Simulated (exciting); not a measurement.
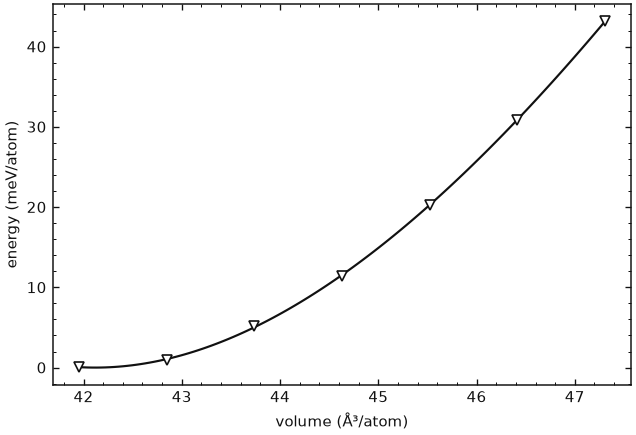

Plotted: energy against volume.

How it was computed, with exciting sodium: all-electron LAPW DFT, no spin polarisation; energies at scaled volumes of the given cell, shape and fractions fixed, counted from the fit's minimum, third-order Birch-Murnaghan fit. Level: PBEsol.

> For which of these solids was it computed?
A. HfC, Fm-3m (No. 225)
B. I, I4/mmm (No. 139)
C. TiC, Fm-3m (No. 225)

B, I: energy from 0.08 meV/atom to 43.14 meV/atom, V0 42.12 Å³/atom, B0 28.2 GPa. The others give: TiC, energy from 0.27 meV/atom to 55.58 meV/atom, V0 9.897 Å³/atom, B0 268 GPa; HfC, energy from 0.44 meV/atom to 65.16 meV/atom, V0 12.23 Å³/atom, B0 248 GPa.

For I, limits of the calculation: the atomic fractions, and in a volume scan the shape, are frozen while scaling, which makes layered, chain and framework solids too stiff.

Run times: 21 of the runs behind this (PBEsol equation of state) needed 97 s to 4 min of wall time each (median 2.4 min), on one thread of various Arm Neoverse and Intel Xeon processors. Launch command: `OMP_NUM_THREADS=1 exciting_smp`. The hosts were shared with other jobs.
